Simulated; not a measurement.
**Run report: TaN, geometry relaxation (part 1 of 2)**

System: TaN (Fm-3m, 2 atoms in the cell).
Method: DFT PBE, scalar-relativistic, plane waves, PAW, no spin polarisation.

The structure derives from an entry of the Crystallography Open Database. It belongs to a series of runs on one base structure; here: cell and atoms relaxed tightly for response.

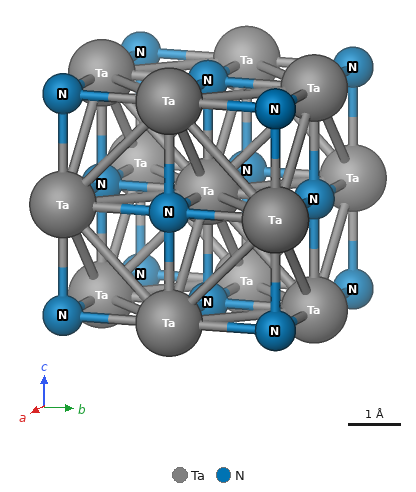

Fig. 1: The starting structure (ball-and-stick view of the cell 4 times as large as that of the calculation, set on its symmetry axes, seen slightly off an axis). Near neighbours in the crystal (not all of them lie inside the picture): Ta has 6 N at 2.21 Å and 12 Ta at 3.12 Å; N has 6 Ta at 2.21 Å.

Summary:

```json
{"quantity": "outcome", "value": "converged"}
{"quantity": "space group (tolerance 0.01 Å)", "value": "Fm-3m (225)"}
{"quantity": "electrons treated", "value": "18"}
{"quantity": "free energy", "value": "−10317.9483 eV"}
{"quantity": "Fermi energy", "value": "21.376 eV"}
{"quantity": "gap on the k-point mesh", "value": "none (metallic)"}
{"quantity": "pressure", "value": "0.00 GPa"}
{"quantity": "final volume", "value": "21.56 Å³"}
{"quantity": "largest force (length of the vector) at the end", "value": "under 0.001 eV/Å"}
{"quantity": "final cell", "value": "a = 3.124 Å, b = 3.124 Å, c = 3.124 Å, α = 60.00°, β = 60.00°, γ = 60.00°"}
{"quantity": "hardware", "value": "1 thread of Intel Xeon @ 2.50GHz (Skylake/Cascade Lake), 189 GiB of memory available, shared host"}
{"quantity": "wall time", "value": "41 s"}
{"quantity": "peak memory", "value": "0.38 GiB"}
```

Remarks:

Results are sensitive to the k-point mesh. Spin–orbit coupling is left out, which matters for Ta.

Input file:
```yaml
crystal:
  lattice:
    - [0.0, 2.2086347786, 2.2086347786]
    - [2.2086347786, 0.0, 2.2086347786]
    - [2.2086347786, 2.2086347786, 0.0]
  atoms:
    - { symbol: Ta, position: [0.5, 0.5, 0.5] }
    - { symbol: "N", position: [0.0, 0.0, 0.0] }
basis:
  ecutwfc: 420
kpoints:
  mp_grid: { grid: [16, 16, 16] }
hamiltonian:
  xc: pbe
scf:
  occupations: { method: fermi_dirac, width: 0.15 }
output:
  forces: true
  stress: true
  eigenvalues: true
  write_density: true
  write_potential: true
  elf: true
  volumetric_format: npy
relax:
  adjacent_minimum: "off"
  f_tol: 0.001
  max_steps: 60
  cell: { stress_tol: 0.01 }
```

Launched with:
```bash
dft run input.yaml --threads 1 --pin off --max-ram 3072MiB --backend cpu --events-out ev --progress --plain --runs-dir out
```

What the program printed:
```
Engine: dft, x86_64-unknown-linux-gnu
Pseudopotentials: kind: paw
Pseudopotential: Ta, paw, valence charge 13, recommended cutoff 420 eV (normal), Ta.paw
Pseudopotential: N, paw, valence charge 5, recommended cutoff 420 eV (normal), N.paw
Functional definition: PBE
  parameter kappa = 0.804
  parameter beta = 0.06672455060314922
  exchange = pbe_x(kappa = kappa, mu = beta*pi^2/3)
  correlation = pbe_c(beta = beta)
Crystal: 2 atoms, lattice volume = 21.548 Å³
Basis set: ecut = 420 eV, 411 PW (Γ), exchange–correlation on 48×48×48 points (8 copies of the dense FFT grid, shifted against one another)
Bands: 13, of which v1, the nominal top of the filled ones, is band 9 counted from 1 (8 counted from 0)
Symmetry: 48 space group operations
Space group: Fm-3m (ITA 225), of the structure as read, at distance tolerance 2.8e-5 Å
k-points: 145 of 4096
Non-local potential: Ta, projectors of the file, l = 0: 3, l = 1: 2, l = 2: 2, l = 3: 1
Non-local potential: N, projectors of the file, l = 0: 2, l = 1: 2, l = 2: 1
PAW form: soft (Blöchl's): semilocal exchange-correlation on the pseudo side does not see the compensation charge
PAW one-centre angular grid: Ta, 590 points (default); XC on 64 Gauss nodes
PAW one-centre angular grid: N, 110 points (default); XC on 64 Gauss nodes
Initial density: superposition of atomic densities (neutral atoms: chi_scale 0, normalization atom), corrected by the library's trained network
Initial wavefunctions: pseudopotential atomic-orbital guess
Functional: x = pbe(κ = 0.804, μ = 0.2195149727645171), c = pbe(β = 0.06672455060314922)
SCF iter   1: F=—  HF=-10317.948659 eV  |F-HF|=—  |Δ(HF+E_count)|=         —  Δρ=1.78e-3  dr2=3.89e-4  ethr=1.77e-3  ⟨swp⟩=5.1  Hψ=21754  notcnv=0  defer=43
automatic band count: the SCF goes on with 17 bands, as 13 were too few: the levels above may hold too much charge
preconditioner: auto → none  [metal: Δε(μ)=0.014 eV  Ē_g=15.391 eV  σ=0.150 eV  W_gap=0.02  n_scr=8 (ndim 8)  ℏωp=25.3 eV  f_vac=0.000  D(μ)=0.86/eV (n_scr^D=8)  sad-step TF]
SCF iter   2: F=—  HF=-10317.948193 eV  |F-HF|=—  |Δ(HF+E_count)|=   4.66e-4  Δρ=1.03e-3  dr2=1.33e-4  ethr=2.16e-6  ⟨swp⟩=2.2  Hψ=4374  notcnv=0  defer=41
SCF iter   3: F=—  HF=-10317.948300 eV  |F-HF|=—  |Δ(HF+E_count)|=   1.07e-4  Δρ=2.87e-4  dr2=1.50e-5  ethr=7.40e-7  ⟨swp⟩=2.2  Hψ=3098  notcnv=0  defer=41
SCF iter   4: F=—  HF=-10317.948294 eV  |F-HF|=—  |Δ(HF+E_count)|=   6.69e-6  Δρ=1.64e-4  dr2=4.42e-6  ethr=8.34e-8  ⟨swp⟩=1.0  Hψ=2328  notcnv=0  defer=41
iter 5 did not close the SCF: its close was put off for the readings that it lacked (scf_convergence_deferred on its scf_iter line)
SCF iter   5: F=-10317.948293 eV  HF=-10317.948293 eV  |F-HF|=2.37e-8  |Δ(HF+E_count)|=   5.57e-7  Δρ=1.93e-5  dr2=4.26e-8  ethr=2.46e-8  ⟨swp⟩=1.7  Hψ=2702  notcnv=0  defer=41
SCF iter   6: F=-10317.948293 eV  HF=-10317.948293 eV  |F-HF|=1.97e-8  |Δ(HF+E_count)|=  9.80e-10  Δρ=1.52e-5  dr2=2.74e-8  ethr=2.37e-10  ⟨swp⟩=7.7  Hψ=13107  notcnv=0
SCF 1 converged in 6 iterations: F = -10317.948293 eV  dr2 = 2.74e-8
  greatest PAW one-centre occupation: 0.999 electrons in one spin orbital (limit 2), on the Ta atom at site 0 (counted from 0), in its partial waves of l = 0
relax step   1: F+E_penalty+E_count = -10317.94829301 eV  Δ(F+E_penalty+E_count) = +0.000e0 eV  max|allowed force component| = 1.712e-29 eV/Å  Δτ_max = 0.0000 Å  P = +0.257 GPa  Ω = 21.548 Å³  (6 SCF iters, dr2 threshold 1.00e-7 eV, accepted)
Crystal: 2 atoms, lattice volume = 21.572 Å³
Bands: 17, of which v1, the nominal top of the filled ones, is band 9 counted from 1 (8 counted from 0)
Initial density: handed on by an earlier stage of this run
Initial wavefunctions: those handed on with the density
iter 1 solved again at ethr=3.76e-8 eV; its pass at ethr=3.10e-3 eV (dr2=6.77e-6 eV) is discarded
SCF iter   1: F=—  HF=-10317.948234 eV  |F-HF|=—  |Δ(HF+E_count)|=         —  Δρ=1.74e-4  dr2=6.45e-6  ethr=3.76e-8  ⟨swp⟩=2.4  Hψ=13145  notcnv=0
preconditioner: auto → none  [metal: Δε(μ)=0.015 eV  Ē_g=15.383 eV  σ=0.150 eV  W_gap=0.02  n_scr=8 (ndim 8)  ℏωp=25.3 eV  f_vac=0.000  D(μ)=0.86/eV (n_scr^D=8)]
SCF iter   2: F=—  HF=-10317.948231 eV  |F-HF|=—  |Δ(HF+E_count)|=   3.08e-6  Δρ=6.48e-5  dr2=1.06e-6  ethr=3.59e-8  ⟨swp⟩=1.0  Hψ=2465  notcnv=0
iter 3 did not close the SCF: its close was put off for the readings that it lacked (scf_convergence_deferred on its scf_iter line)
SCF iter   3: F=-10317.948230 eV  HF=-10317.948230 eV  |F-HF|=1.78e-8  |Δ(HF+E_count)|=   2.53e-7  Δρ=1.04e-5  dr2=2.55e-8  ethr=5.88e-9  ⟨swp⟩=1.0  Hψ=2465  notcnv=0
iter 4 did not close the SCF: its close was put off for the readings that it lacked (scf_convergence_deferred on its scf_iter line)
SCF iter   4: F=-10317.948230 eV  HF=-10317.948230 eV  |F-HF|=1.82e-10  |Δ(HF+E_count)|=   6.15e-9  Δρ=1.47e-6  dr2=3.92e-10  ethr=1.42e-10  ⟨swp⟩=1.3  Hψ=2588  notcnv=0
iter 5 did not close the SCF: its close was put off for the readings that it lacked (scf_convergence_deferred on its scf_iter line)
SCF iter   5: F=-10317.948230 eV  HF=-10317.948230 eV  |F-HF|=1.82e-12  |Δ(HF+E_count)|=  1.64e-10  Δρ=3.07e-7  dr2=1.07e-11  ethr=2.18e-12  ⟨swp⟩=2.1  Hψ=3728  notcnv=0
SCF iter   6: F=-10317.948230 eV  HF=-10317.948230 eV  |F-HF|=7.28e-12  |Δ(HF+E_count)|=  7.28e-12  Δρ=5.31e-8  dr2=3.88e-13  ethr=1.00e-12  ⟨swp⟩=4.0  Hψ=8787  notcnv=0
SCF 2 converged in 6 iterations: F = -10317.948230 eV  dr2 = 3.88e-13
relax step   2: F+E_penalty+E_count = -10317.94823045 eV  Δ(F+E_penalty+E_count) = +6.256e-5 eV  max|allowed force component| = 3.747e-29 eV/Å  Δτ_max = 0.0000 Å  P = -0.110 GPa  Ω = 21.572 Å³  energy of the carried Pulay correction = -7.350e-5 eV  (6 SCF iters, dr2 threshold 1.65e-7 eV, accepted)
Crystal: 2 atoms, lattice volume = 21.564 Å³
iter 1 solved again at ethr=3.75e-9 eV; its pass at ethr=3.10e-3 eV (dr2=6.74e-7 eV) is discarded
SCF iter   1: F=—  HF=-10317.948257 eV  |F-HF|=—  |Δ(HF+E_count)|=         —  Δρ=5.45e-5  dr2=6.43e-7  ethr=3.75e-9  ⟨swp⟩=2.5  Hψ=13144  notcnv=0
preconditioner: auto → none  [metal: Δε(μ)=0.015 eV  Ē_g=15.388 eV  σ=0.150 eV  W_gap=0.02  n_scr=8 (ndim 8)  ℏωp=25.3 eV  f_vac=0.000  D(μ)=0.86/eV (n_scr^D=8)]
SCF iter   2: F=—  HF=-10317.948255 eV  |F-HF|=—  |Δ(HF+E_count)|=   1.94e-6  Δρ=2.02e-5  dr2=1.05e-7  ethr=3.57e-9  ⟨swp⟩=1.0  Hψ=2465  notcnv=0
iter 3 did not close the SCF: its close was put off for the readings that it lacked (scf_convergence_deferred on its scf_iter line)
SCF iter   3: F=-10317.948255 eV  HF=-10317.948255 eV  |F-HF|=1.99e-9  |Δ(HF+E_count)|=   2.58e-8  Δρ=3.41e-6  dr2=2.76e-9  ethr=5.81e-10  ⟨swp⟩=1.0  Hψ=2465  notcnv=0
iter 4 did not close the SCF: its close was put off for the readings that it lacked (scf_convergence_deferred on its scf_iter line)
SCF iter   4: F=-10317.948255 eV  HF=-10317.948255 eV  |F-HF|=2.00e-11  |Δ(HF+E_count)|=  7.06e-10  Δρ=4.77e-7  dr2=3.89e-11  ethr=1.53e-11  ⟨swp⟩=1.4  Hψ=2657  notcnv=0
iter 5 did not close the SCF: its close was put off for the readings that it lacked (scf_convergence_deferred on its scf_iter line)
SCF iter   5: F=-10317.948255 eV  HF=-10317.948255 eV  |F-HF|=3.64e-12  |Δ(HF+E_count)|=  1.82e-11  Δρ=9.69e-8  dr2=1.15e-12  ethr=1.00e-12  ⟨swp⟩=2.0  Hψ=2991  notcnv=0
SCF iter   6: F=-10317.948255 eV  HF=-10317.948255 eV  |F-HF|=1.82e-12  |Δ(HF+E_count)|=  5.46e-12  Δρ=1.49e-8  dr2=3.51e-14  ethr=1.00e-12  ⟨swp⟩=3.3  Hψ=8242  notcnv=0
SCF 3 converged in 6 iterations: F = -10317.948255 eV  dr2 = 3.51e-14
relax step   3: F+E_penalty+E_count = -10317.94825494 eV  Δ(F+E_penalty+E_count) = -2.449e-5 eV  max|allowed force component| = 4.766e-30 eV/Å  Δτ_max = 0.0000 Å  P = +0.000 GPa  Ω = 21.564 Å³  energy of the carried Pulay correction = -5.146e-5 eV  (6 SCF iters, accepted)
Initial wavefunctions: pseudopotential atomic-orbital guess (no wavefunctions were taken with the density)
iter 1 solved again at ethr=5.37e-8 eV; its pass at ethr=3.10e-3 eV (dr2=9.67e-6 eV) is discarded
SCF iter   1: F=—  HF=-10317.948297 eV  |F-HF|=—  |Δ(HF+E_count)|=         —  Δρ=3.49e-6  dr2=4.18e-10  ethr=5.37e-8  ⟨swp⟩=3.1  Hψ=18454  notcnv=0
eigensolver tolerance schedule: the retry pair's looser diagonalisation over-reported the residual by 23111.01 of it (diagonalisation noise at 0.67 of the residual, at the tolerance the schedule requests for it); recorded, not acted on — ethr = c·dr2/N_el stays at c = 1.0e-1
SCF iter   2: F=—  HF=-10317.948295 eV  |F-HF|=—  |Δ(HF+E_count)|=   1.74e-6  Δρ=1.71e-6  dr2=1.01e-10  ethr=2.32e-12  ⟨swp⟩=3.0  Hψ=4666  notcnv=0
SCF iter   3: F=—  HF=-10317.948295 eV  |F-HF|=—  |Δ(HF+E_count)|=  1.62e-10  Δρ=3.63e-7  dr2=8.48e-12  ethr=5.62e-13 (applied; sched 1.00e-12)  ⟨swp⟩=2.0  Hψ=3675  notcnv=0
SCF iter   4: F=—  HF=-10317.948295 eV  |F-HF|=—  |Δ(HF+E_count)|=  5.46e-12  Δρ=1.17e-7  dr2=1.32e-12  ethr=4.71e-14 (applied; sched 1.00e-12)  ⟨swp⟩=2.2  Hψ=3307  notcnv=0
iter 5 did not close the SCF: its close was put off for the readings that it lacked (scf_convergence_deferred on its scf_iter line)
SCF iter   5: F=-10317.948295 eV  HF=-10317.948295 eV  |F-HF|=7.28e-12  |Δ(HF+E_count)|=  7.28e-12  Δρ=7.41e-9  dr2=1.05e-14  ethr=7.34e-15 (applied; sched 1.00e-12)  ⟨swp⟩=2.2  Hψ=3743  notcnv=0
iter 6 did not close the SCF: its close was put off for the readings that it lacked (scf_convergence_deferred on its scf_iter line)
SCF iter   6: F=-10317.948295 eV  HF=-10317.948295 eV  |F-HF|=3.64e-12  |Δ(HF+E_count)|=  5.46e-12  Δρ=1.02e-9  dr2=1.16e-16  ethr=4.44e-15 (applied; sched 1.00e-12)  ⟨swp⟩=1.0  Hψ=2465  notcnv=0
iter 7 did not close the SCF: its close was put off for the readings that it lacked (scf_convergence_deferred on its scf_iter line)
SCF iter   7: F=-10317.948295 eV  HF=-10317.948295 eV  |F-HF|=3.64e-12  |Δ(HF+E_count)|=  3.64e-12  Δρ=4.07e-10  dr2=1.45e-17  ethr=4.44e-15 (applied; sched 1.00e-12)  ⟨swp⟩=1.0  Hψ=2465  notcnv=0
iter 8 did not close the SCF: its close was put off for the readings that it lacked (scf_convergence_deferred on its scf_iter line)
SCF iter   8: F=-10317.948295 eV  HF=-10317.948295 eV  |F-HF|=1.82e-12  |Δ(HF+E_count)|=    0.00e0  Δρ=2.36e-10  dr2=5.96e-18  ethr=4.44e-15 (applied; sched 1.00e-12)  ⟨swp⟩=1.0  Hψ=2465  notcnv=0
SCF iter   9: F=-10317.948295 eV  HF=-10317.948295 eV  |F-HF|=7.28e-12  |Δ(HF+E_count)|=  5.46e-12  Δρ=5.01e-11  dr2=2.23e-19  ethr=1.00e-12  ⟨swp⟩=1.0  Hψ=5510  notcnv=0
SCF 4 converged in 9 iterations: F = -10317.948295 eV  dr2 = 2.23e-19
relax step   4: F+E_penalty+E_count = -10317.94829549 eV  Δ(F+E_penalty+E_count) = -4.056e-5 eV  max|allowed force component| = 7.264e-30 eV/Å  Δτ_max = 0.0000 Å  P = +0.004 GPa  Ω = 21.564 Å³  stress off target by 3.84e-3 GPa  SCF on the basis re-selected at this cell (its energy is not comparable with the rows above)  (9 SCF iters)
```
